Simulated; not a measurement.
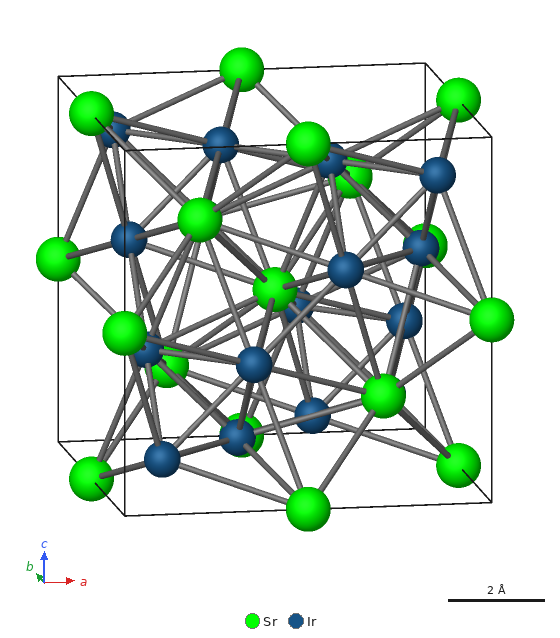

Reference structure: a crystal of SrIr2 (set up in Fd-3m) in its unrelaxed database cell. The picture is a ball-and-stick view of the conventional cell (4 times the calculation's cell), seen slightly off an axis. Lengths and directions refer to the drawn axes.

Theory: DFT PBEsol, scalar-relativistic, plane waves, PAW. Set-up: plane-wave cutoff 420 eV; k-point mesh 8 × 8 × 8; occupations gaussian; smearing width 0.1 eV; no spin polarisation.

Now this is done to it. All lengths are scaled by +3.3 % (volume +10.2 %), the atoms keeping their fractional coordinates. No relaxation follows.

Input
```yaml
crystal:
  lattice:
    - [0.0, 4.05408699, 4.05408699]
    - [4.05408699, 0.0, 4.05408699]
    - [4.05408699, 4.05408699, 0.0]
  atoms:
    - { symbol: Sr, position: [0.5, 0.5, 0.5] }
    - { symbol: Sr, position: [0.75, 0.75, 0.75] }
    - { symbol: Ir, position: [0.125, 0.125, 0.125] }
    - { symbol: Ir, position: [0.625, 0.125, 0.125] }
    - { symbol: Ir, position: [0.125, 0.125, 0.625] }
    - { symbol: Ir, position: [0.125, 0.625, 0.125] }
basis:
  ecutwfc: 420
kpoints:
  mp_grid: { grid: [8, 8, 8] }
hamiltonian:
  xc: pbesol
scf:
  occupations: { method: gaussian, width: 0.1 }
output:
  forces: true
  stress: true
  eigenvalues: true
```

Question: Predict the response.

Answer: Energy change: +203 meV per atom. Pressure: −11.1 GPa before, −19.3 GPa after. All forces vanish by symmetry. Near-neighbour distances before and after: Sr–Sr 3.399 → 3.511 Å, Ir–Sr 3.254 → 3.361 Å, Ir–Ir 2.775 → 2.867 Å. The space group stays Fd-3m (No. 227).

The changed structure in the same view:

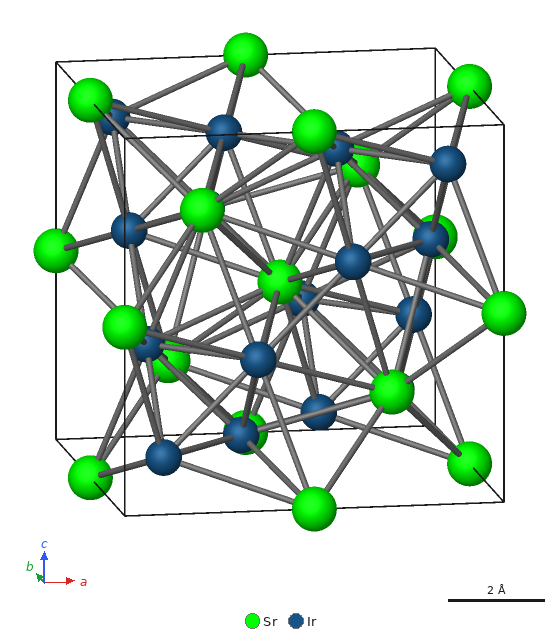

Timing: of two timed runs behind this (PBEsol single point; inputs of 6 atoms), the shorter took 7.1 s of wall time and the longer 13 s, on one thread of Arm Neoverse V2 (where recorded). Launch command of the longer: `dft run input.yaml --threads 1 --pin off --max-ram 2560MiB --backend cpu --events-out ev --progress --plain --runs-dir out`. Some hosts were shared, so the times are rough. The program was a development build.
